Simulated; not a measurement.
**Two runs on Al3GaN4**

System: Al3GaN4 (Pm, 8 atoms in the cell).
Method of run 1: DFT PBEsol, scalar-relativistic, plane waves, PAW, no spin polarisation.

The structure derives from a Materials Project entry. Text and figures count atoms from 1; the logs count them from 0 in places.

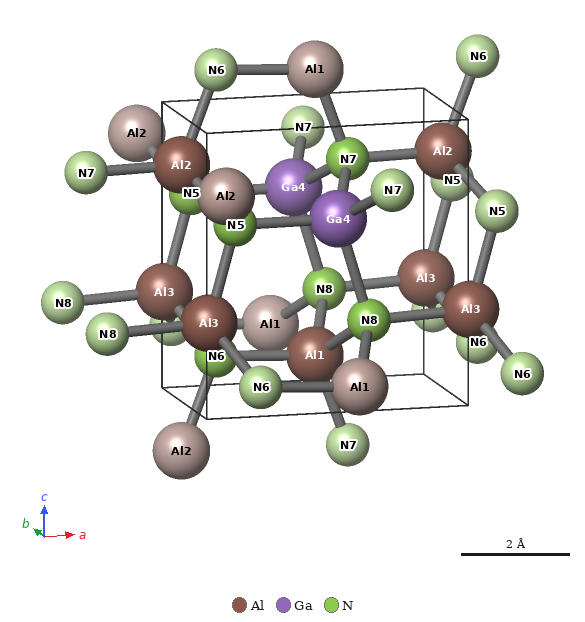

Figure 1. The structure as given in the input (ball-and-stick view of the cell of the calculation, seen slightly off an axis; neighbours outside the cell are drawn fainter; atoms are numbered from 1 in the order of the input). An atom can appear more than once, as a periodic image. Near neighbours in the periodic cell (some may lie outside the picture): Al has 4 N at 1.84 to 1.96 Å; Ga has 4 N at 1.86 to 2.05 Å; N has 3 Al at 1.89 to 1.96 Å and 1 Ga at 1.98 to 2.05 Å; N has 4 Al at 1.88 to 1.92 Å; N has 2 Al at 1.84 Å and 2 Ga at 1.86 Å.

### The input, run 1
```yaml
crystal:
  lattice:
    - [5.0434079713, 0.0, 0.0001149907]
    - [0.0, 3.1300738974, 0.0]
    - [-0.0032362569, 0.0, 5.4179919474]
  atoms:
    - { symbol: Al, position: [0.4993651942, 0.5, 0.1451953166] }
    - { symbol: Al, position: [-0.0110501404, 0.5, 0.8353659407] }
    - { symbol: Al, position: [0.0088068007, 0.0, 0.3356938913] }
    - { symbol: Ga, position: [0.5026614347, 0.0, 0.67748133] }
    - { symbol: "N", position: [0.109508848, 0.0, 0.674536832] }
    - { symbol: "N", position: [0.1211564207, 0.5, 0.1608310986] }
    - { symbol: "N", position: [0.6245578446, 0.5, 0.825991926] }
    - { symbol: "N", position: [0.6204456606, 0.0, 0.3163115766] }
basis:
  ecutwfc: 420
kpoints:
  mp_grid: { grid: [6, 8, 4] }
hamiltonian:
  xc: pbesol
scf:
  occupations: { method: gaussian, width: 0.05 }
output:
  forces: true
  stress: true
  eigenvalues: true
```

Command:
```bash
dft run input.yaml --threads 2 --pin off --max-ram 5120MiB --backend cpu --events-out ev --progress --plain --runs-dir out
```

Hardware: 2 threads of AMD EPYC (Zen 5), 32 GiB of memory available, shared host.

### Output, shortened to warnings, some set-up lines, iterations and results (run 1)
```
Basis set: ecut = 420 eV, 1681 PW (Γ), exchange–correlation on 72×48×80 points (8 copies of the dense FFT grid, shifted against one another)
Symmetry: 2 space group operations
k-points: 70 of 192 (time reversal used)
Initial density: superposition of atomic densities (neutral atoms: chi_scale 0, normalization atom), corrected by the library's trained network
[...]
SCF iter   1: F=—  HF=-6840.408906 eV  |F-HF|=—  |Δ(HF+E_count)|=         —  Δρ=1.11e-2  dr2=1.10e-1  ethr=1.77e-3  ⟨swp⟩=6.4  Hψ=10094  notcnv=0  defer=19
SCF iter   2: F=—  HF=-6840.377478 eV  |F-HF|=—  |Δ(HF+E_count)|=   3.14e-2  Δρ=1.81e-3  dr2=2.91e-3  ethr=2.62e-4  ⟨swp⟩=2.4  Hψ=3728  notcnv=0  defer=232
SCF iter   3: F=—  HF=-6840.377006 eV  |F-HF|=—  |Δ(HF+E_count)|=   4.72e-4  Δρ=9.26e-4  dr2=8.01e-4  ethr=6.93e-6  ⟨swp⟩=2.2  Hψ=2669  notcnv=0  defer=162
SCF iter   4: F=—  HF=-6840.376870 eV  |F-HF|=—  |Δ(HF+E_count)|=   1.36e-4  Δρ=3.74e-4  dr2=1.15e-4  ethr=1.91e-6  ⟨swp⟩=2.1  Hψ=2690  notcnv=0  defer=162
SCF iter   5: F=—  HF=-6840.376834 eV  |F-HF|=—  |Δ(HF+E_count)|=   3.62e-5  Δρ=9.50e-5  dr2=6.99e-6  ethr=2.73e-7  ⟨swp⟩=2.0  Hψ=3264  notcnv=0  defer=162
SCF iter   6: F=—  HF=-6840.376821 eV  |F-HF|=—  |Δ(HF+E_count)|=   1.26e-5  Δρ=4.27e-5  dr2=1.63e-6  ethr=1.67e-8  ⟨swp⟩=2.0  Hψ=3255  notcnv=0  defer=162
SCF iter   7: F=-6840.376820 eV  HF=-6840.376820 eV  |F-HF|=9.83e-9  |Δ(HF+E_count)|=   6.83e-7  Δρ=9.13e-6  dr2=6.82e-8  ethr=2.38e-10  ⟨swp⟩=7.9  Hψ=9615  notcnv=0
SCF 1 converged in 7 iterations: F = -6840.376820 eV  dr2 = 6.82e-8
SCF converged after 7 iterations
Free energy (F): -6840.376820 eV
Harris-Foulkes:  -6840.376820 eV  (|F-HF|=9.83e-9)
Internal energy: -6840.376820 eV  (E = F + TS)
E sigma→0 (E₀):  -6840.376820 eV
Fermi energy:    9.377822 eV
--- Per-component energies (eV) ---
  E_band       = 20.123357
  E_kinetic    = 723.200667
  E_local      = -3184.394667  (includes V_loc(G=0)·N_el)
  E_nonlocal   = 642.723424
  E_hartree    = 1401.020257
  E_xc         = -429.805533
  E_vxc        = -456.320421  (∫ρ·V_xc dr)
  E_paw        = -3809.300531  (= ΣΔE_a)
  E_vpaw       = -507.119304  (= ΣTr[D̂ρ^β])
  E_aug_tail   = 0.000261  (compensation charges beyond the density's cutoff)
  E_ewald      = -2184.853489
  E_core_change = 1.032790  (= ΣΔE_core)
  E_smearing   = -0.000000  (= −TS)
  E_closure    = -0.000000  (closes the sum)
  Σ components = -6840.376820   (vs F -6840.376820, Δ=0.00e0)
--- Forces (eV/Å), atoms counted from 1 ---
  atom   1  Al    -0.03237312     0.00000000     2.13015928
  atom   2  Al     1.18292557     0.00000000    -0.00761123
  atom   3  Al    -0.55278032    -0.00000000    -0.43373294
  atom   4  Ga    -0.91226542    -0.00000000    -2.49315895
  atom   5  N      0.05816955    -0.00000000    -0.38838662
  atom   6  N      0.06008358     0.00000000     0.31641323
  atom   7  N      0.04426488     0.00000000     0.62303392
  atom   8  N      0.15198924     0.00000000     0.25329420
  max |Σ_I F_I| component: 1.40e-5 eV/Å
--- Stress (GPa, compression-positive) ---
        0.391292       0.000000       0.592052
        0.000000       3.129074       0.000000
        0.592030       0.000000      -0.638856
  P = ⅓ Tr σ = 0.9605 GPa (9.605 kbar)
```

For run 2 the input was changed thus:
```diff
-    - { symbol: Al, position: [0.4993651942, 0.5, 0.1451953166] }
-    - { symbol: Al, position: [-0.0110501404, 0.5, 0.8353659407] }
-    - { symbol: Al, position: [0.0088068007, 0.0, 0.3356938913] }
-    - { symbol: Ga, position: [0.5026614347, 0.0, 0.67748133] }
-    - { symbol: "N", position: [0.109508848, 0.0, 0.674536832] }
-    - { symbol: "N", position: [0.1211564207, 0.5, 0.1608310986] }
-    - { symbol: "N", position: [0.6245578446, 0.5, 0.825991926] }
-    - { symbol: "N", position: [0.6204456606, 0.0, 0.3163115766] }
+    - { symbol: Al, position: [0.5008786784, 0.5, 0.1839302537], spin: -2.0 }
+    - { symbol: Al, position: [0.0098988366, 0.5, 0.8343853326], spin: -4.0 }
+    - { symbol: Al, position: [-0.0047009868, 0.0, 0.3286916914], spin: 0.5 }
+    - { symbol: Ga, position: [0.4969919231, 0.0, 0.6577405803], spin: 2.0 }
+    - { symbol: "N", position: [0.112420193, 0.0, 0.660173564], spin: -4.0 }
+    - { symbol: "N", position: [0.1234277511, 0.5, 0.1719029393], spin: -1.0 }
+    - { symbol: "N", position: [0.6255477063, 0.5, 0.8508426769], spin: 4.0 }
+    - { symbol: "N", position: [0.6252451009, 0.0, 0.3337787779], spin: 1.0 }
+magnetization:
+  spin_polarized: true
```

Predict how the results change.

With the same functional and potentials, run 2 lies 16.7 meV per atom lower. The gap on the mesh goes from 3.31 to 3.14 eV. The pressure goes from 0.96 to 0.33 GPa. The largest force goes from 2.655 to 2.180 eV/Å. With spin allowed, the absolute moment of the cell comes to 0.00 μB. The SCF takes 16 iterations against 7. On the same kind of shared host run 2 took about 4.1 times as long. The two runs start from different initial densities, which also moves the count.

### Output, shortened to warnings, some set-up lines, iterations and results (run 2)
```
WARN: the starting moments were not kept: the SCF closed with an absolute magnetisation of 4.4e-6 μB, where they sum to 18.5 μB in size (8 sites). That is at most 0.1 of that sum. Measured as dr2_m measures the in/out step, that magnetisation stands 3.0e-12 eV from none, at or under the dr2_threshold of 1.0e-7 eV: it is no larger than a step whose dr2_m would equal this threshold. The system may …
Basis set: ecut = 420 eV, 1681 PW (Γ), exchange–correlation on 72×48×80 points (8 copies of the dense FFT grid, shifted against one another)
Symmetry: 2 space group operations
k-points: 70 of 192 (time reversal used)
Initial density: superposition of atomic densities (chi_scale 0.1, normalization cell, long waves kept (reshape's long-wave potential 0.14 eV rms))
[...]
SCF iter   1: F=—  HF=-6831.982613 eV  |F-HF|=—  |Δ(HF+E_count)|=         —  Δρ=1.83e-1 (↑1.65e-1 ↓1.83e-1)  dr2=1.23e1  dr2_m=2.12e1  M=0.000 μB ∫|m|=2.366 μB  β_m=0.30  …
SCF iter   2: F=—  HF=-6835.222579 eV  |F-HF|=—  |Δ(HF+E_count)|=    3.24e0  Δρ=1.31e-1 (↑1.19e-1 ↓1.31e-1)  dr2=3.49e0  dr2_m=1.15e1  M=0.000 μB ∫|m|=1.818 μB  β_m=0.30  …
SCF iter   3: F=—  HF=-6837.206944 eV  |F-HF|=—  |Δ(HF+E_count)|=    1.98e0  Δρ=9.35e-2 (↑8.88e-2 ↓9.35e-2)  dr2=4.32e-1  dr2_m=6.33e0  M=0.000 μB ∫|m|=1.432 μB  β_m=0.30  …
SCF iter   4: F=—  HF=-6838.622632 eV  |F-HF|=—  |Δ(HF+E_count)|=    1.42e0  Δρ=6.72e-2 (↑6.63e-2 ↓6.72e-2)  dr2=8.29e-2  dr2_m=3.46e0  M=0.000 μB ∫|m|=1.131 μB  β_m=0.30  …
SCF iter   5: F=—  HF=-6839.436562 eV  |F-HF|=—  |Δ(HF+E_count)|=   8.14e-1  Δρ=5.01e-2 (↑5.01e-2 ↓4.88e-2)  dr2=4.87e-3  dr2_m=1.91e0  M=0.000 μB ∫|m|=0.895 μB  β_m=0.30  …
[... 7 lines ...]
SCF iter  13: F=—  HF=-6840.510306 eV  |F-HF|=—  |Δ(HF+E_count)|=   3.58e-5  Δρ=1.12e-5 (↑8.91e-6 ↓1.12e-5)  dr2=2.28e-7  dr2_m=2.83e-8  M=0.000 μB ∫|m|=0.000 μB  β_m=0.72  …
SCF iter  14: F=—  HF=-6840.510306 eV  |F-HF|=—  |Δ(HF+E_count)|=   2.78e-8  Δρ=2.73e-6 (↑2.73e-6 ↓2.62e-6)  dr2=7.27e-9  dr2_m=2.78e-9  M=0.000 μB ∫|m|=0.000 μB  β_m=0.77  …
SCF iter  15: F=—  HF=-6840.510306 eV  |F-HF|=—  |Δ(HF+E_count)|=   3.02e-9  Δρ=1.03e-6 (↑1.03e-6 ↓7.78e-7)  dr2=1.35e-9  dr2_m=2.76e-10  M=0.000 μB ∫|m|=0.000 μB  β_m=0.77  …
SCF iter  16: F=-6840.510306 eV  HF=-6840.510306 eV  |F-HF|=3.27e-11  |Δ(HF+E_count)|=  1.38e-10  Δρ=2.12e-7 (↑1.81e-7 ↓2.12e-7)  dr2=5.05e-11  dr2_m=1.77e-11  M=0.000 μB …
SCF 1 converged in 16 iterations: F = -6840.510306 eV  dr2 = 5.05e-11
WARN: the starting moments were not kept: the SCF closed with an absolute magnetisation of 4.4e-6 μB, where they sum to 18.5 μB in size (8 sites). That is at most 0.1 of that sum. Measured as dr2_m measures the in/out step, that magnetisation stands 3.0e-12 eV from none, at or under the …
SCF converged after 16 iterations
Magnetization: 0.0000 μB (21.0000 up, 21.0000 down)
Absolute magnetization: 0.0000 μB (∫|ρ↑−ρ↓|, with the PAW one-centre terms)
Spin contamination: 0.0000 ħ² per cell (⟨S²⟩ above its minimum at these occupations)
Per-site moments (μB) at R_I (Å): [(7.065195913263101e-8, 0.7718623501935561), (-5.9361472567674126e-8, 0.7835497286631466), (-3.953263442575355e-8, 0.7699527776379574), (-4.6741570113782536e-8, 0.7717724525676993), (8.70825780104097e-7, 0.7797440515894203), (-8.530587093104313e-8, …
Free energy (F): -6840.510306 eV
Harris-Foulkes:  -6840.510306 eV  (|F-HF|=3.27e-11)
Internal energy: -6840.510306 eV  (E = F + TS)
E sigma→0 (E₀):  -6840.510306 eV
Fermi energy:    9.573164 eV
--- Per-component energies (eV) ---
  E_band       = 23.048244
  E_kinetic    = 722.863751
  E_local      = -3164.426345  (includes V_loc(G=0)·N_el)
[...]
```

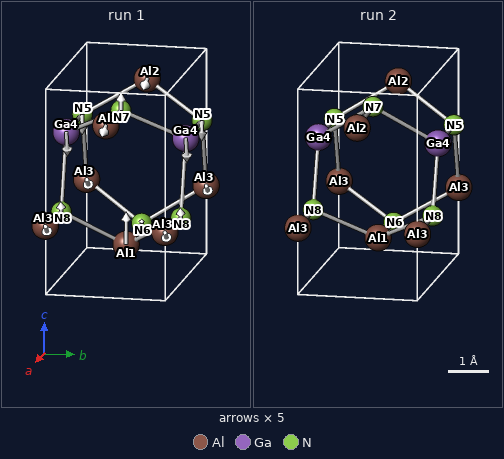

Figure 2. The two input geometries at one scale (ball-and-stick view of the cell of the calculation, seen slightly off an axis). The white arrows on the first give the shifts of the atoms relative to the cell, with their mean removed, magnified 5 times. Al1 moves most: 0.18 Å. By element the largest moves are Al 0.18 Å, Ga 0.15 Å, N 0.11 Å. (The mean shift of all atoms is removed.) The cell doesn't change. Among the contacts that change: Ga4–N8 2.045 → 1.871 Å, Ga4–N7 1.864 → 1.991 Å, Al2–N7 1.838 → 1.941 Å, Al3–N8 1.961 → 1.867 Å.

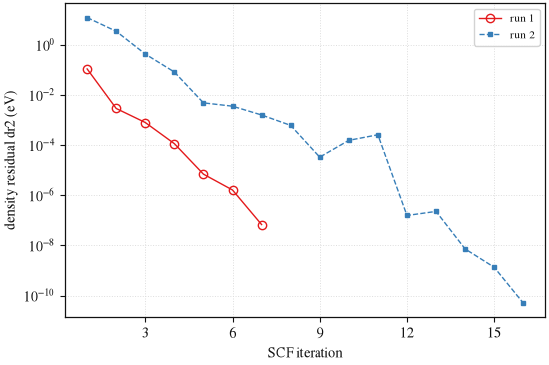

Figure 3. Convergence of the two runs: density residual dr2 against the SCF iteration. Run 1 takes 7 iterations in all, and run 2 takes 16.

### The two runs side by side

```tsv
quantity	run 1	run 2
outcome	converged	converged
free energy per atom (eV)	−855.0471	−855.0638
gap on the mesh (eV)	3.31	3.14
pressure (GPa)	0.96	0.33
largest force (eV/Å)	2.655	2.180
SCF iterations	7	16
irreducible k-points	70	70
plane waves at Γ	1681	1681
net moment of the cell (μB)	–	0.00
absolute moment of the cell (μB)	–	0.00
wall time (shared host)	2.6 s	11 s
```

For run 2: Warnings: starting moments were lost or changed.
